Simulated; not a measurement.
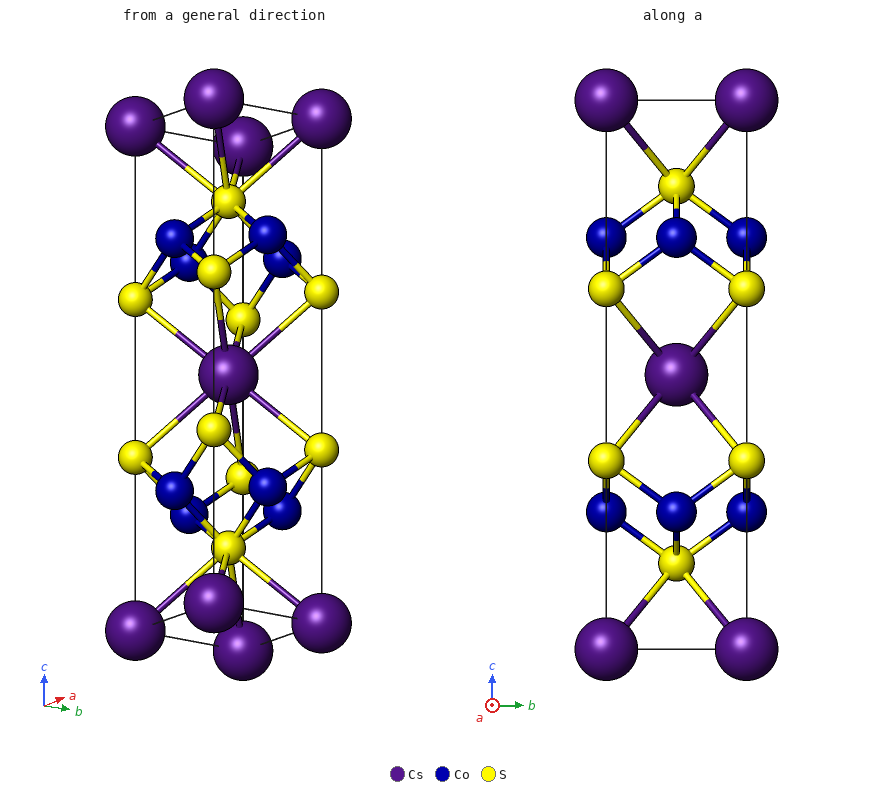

Shown here is a ball-and-stick view of the crystal, taken from a general direction and along the a axis. Atoms at the boundary of the conventional unit cell (the box) are drawn once for each face, edge or corner they touch.

Contacts drawn as bonds: Co–S up to 2.94 Å, Cs–S up to 4.44 Å (cut-off distances).

**Find the formula by counting the atoms in the cell.**

CsCo2S2. The cell holds 2 Cs, 4 Co, 4 S, counting shared atoms by their share.

**Give the crystal system and centring.**

Body-centred tetragonal.

**How is S coordinated?**

Each S has four Co and four Cs.

Origin of the cell: a structure listed in the Materials Project. Earlier steps of the study may have refined or changed the cell and positions. It was set up as input for a calculation with the program.

The PBE single point behind this (5 atoms in its input) lasted 0.03 s of wall time on one thread (processor not recorded). The program was a development build.
